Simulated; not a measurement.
System: a (001) slab cut from IrW (Pmma), unrelaxed, ended by Ir planes, 12 atoms in the cell.

```xyz
12
Lattice="2.7820 0.0000 0.0000 0.0000 4.4851 0.0000 0.0000 0.0000 27.8518" Properties=species:S:1:pos:R:3 pbc="T T T"
Ir    1.3910    1.1213    7.5000
W     0.0000    3.3638    8.2354
W     0.0000    1.1213    9.9067
Ir    1.3910    3.3638   10.6420
Ir    1.3910    1.1213   12.3549
W     0.0000    3.3638   13.0903
W     0.0000    1.1213   14.7615
Ir    1.3910    3.3638   15.4969
Ir    1.3910    1.1213   17.2098
W     0.0000    3.3638   17.9451
W     0.0000    1.1213   19.6164
Ir    1.3910    3.3638   20.3518
```

Method: DFT PBE, scalar-relativistic, plane waves, PAW, no spin polarisation, 12×8×1 k mesh, Gaussian smearing of 0.1 eV.

What does the potential across the slab give for the work function?

The work function is 5.11 eV, the same on both faces. The two vacuum levels agree, so the slab has no net dipole along its normal. The outermost atoms are 12.9 Å apart, which leaves 15.0 Å of vacuum in a cell 27.9 Å high.

The atoms aren't at rest in this cell (largest force 0.9 eV/Å), so the relaxed material can differ. Spin-orbit coupling is left out, which matters for Ir and W.

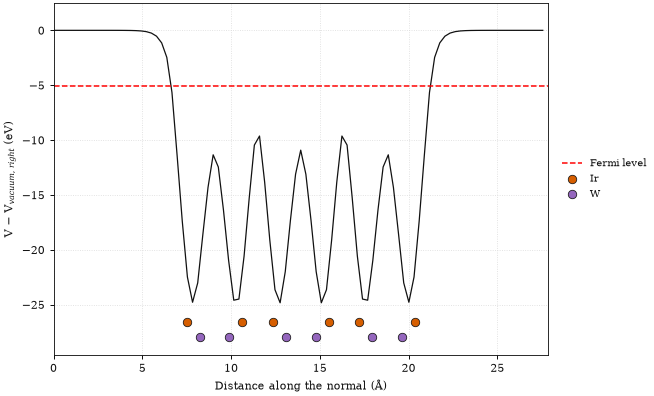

Plane-averaged electrostatic potential energy of an electron across the slab; circles at the bottom mark the heights of the atoms.

Timing: the PBE single point behind this (12 atoms in its input) took 49 s of wall time on 4 threads of Arm Neoverse V2, with a peak memory of 1.5 GiB. Command: `dft run input.yaml --threads 4 --pin off --max-ram 10240MiB --backend cpu --events-out ev --progress --plain --runs-dir out`. The host was shared with other jobs. The program was a development build.
